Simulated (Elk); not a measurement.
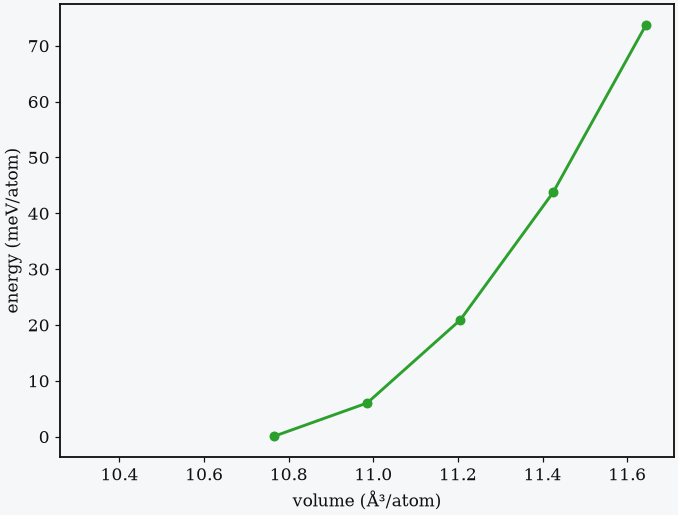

The picture above shows the energy against volume for TaC, space group Fm-3m (No. 225).

The given structure:
```
Ta C
1.0
     0.00000    2.22300    2.22300
     2.22300    0.00000    2.22300
     2.22300    2.22300    0.00000
Ta C
1 1
Direct
  0.00000 0.00000 0.00000
  0.50000 0.50000 0.50000
```

How it was computed, with Elk 11.2.3 (patched build): all-electron LAPW DFT, no spin polarisation; energies at scaled volumes of the given cell, shape and fractions fixed, counted from the fit's minimum, third-order Birch-Murnaghan fit. Level: LDA.

- k mesh: 10×10×10
- occupations: Fermi–Dirac
- smearing width: 0.05 eV
- potentials: APW+lo converged
- program settings: rgkmax 10

The points at volume 10.33 Å³/atom and 10.55 Å³/atom are left out of the plot. What values does the calculation give there?

```json
{"volume (Å³/atom)": "10.33", "energy (meV/atom)": "18.86"}
{"volume (Å³/atom)": "10.55", "energy (meV/atom)": "3.98"}
```

Time and hardware: the LDA equation of state behind this (2 atoms in its input) took 6.8 min on 2 threads of Arm Neoverse V1. Command: `OMP_NUM_THREADS=2 elk`. The host was shared with other jobs, which can slow a run.
